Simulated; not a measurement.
Read the following structure.

```cif
data_structure
_symmetry_space_group_name_H-M 'F m -3 m'
_symmetry_Int_Tables_number 225
_cell_length_a 4.8980
_cell_length_b 4.8980
_cell_length_c 4.8980
_cell_angle_alpha 90.000
_cell_angle_beta 90.000
_cell_angle_gamma 90.000
_cell_volume 117.50
loop_
_atom_site_label
_atom_site_type_symbol
_atom_site_symmetry_multiplicity
_atom_site_Wyckoff_symbol
_atom_site_fract_x
_atom_site_fract_y
_atom_site_fract_z
_atom_site_occupancy
Ca1 Ca 4 a 0.00000 0.00000 0.00000 1
O1 O 4 b 0.50000 0.00000 0.00000 1
```

> Describe what this structure looks like.

The material is CaO. Its lattice is face-centred cubic, its space group Fm-3m (No. 225). Prototype: rock salt (NaCl type). In the cell are 4 Ca, 4 O, which makes 4 formula units. Each Ca has six O in an octahedral arrangement at 2.45 Å. The O atoms are each bonded to six Ca in an octahedral arrangement at 2.45 Å. The bonds build a three-dimensional framework.

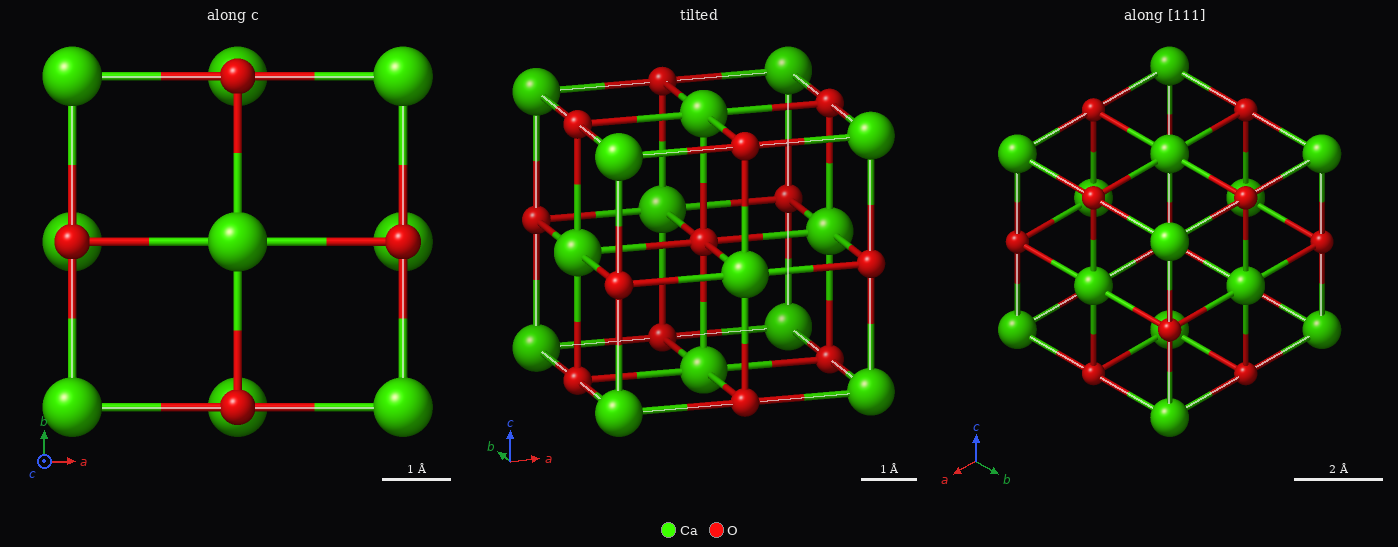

This ball-and-stick model is shown along the c axis, slightly off an axis and along [111]. The lines enclose the conventional unit cell; boundary atoms appear with their images.

Its origin is a measured structure from the Crystallography Open Database. Earlier steps of the study may have refined or changed the cell and positions. A calculation with the program used it as input.

At this level of theory the cell isn't at rest (stretched, at -7 GPa), so its distances can differ from those at equilibrium, the more so the softer the solid.

The run behind this (2 atoms in its input) took 4.1 s on one thread (processor not recorded). The program was a development build.
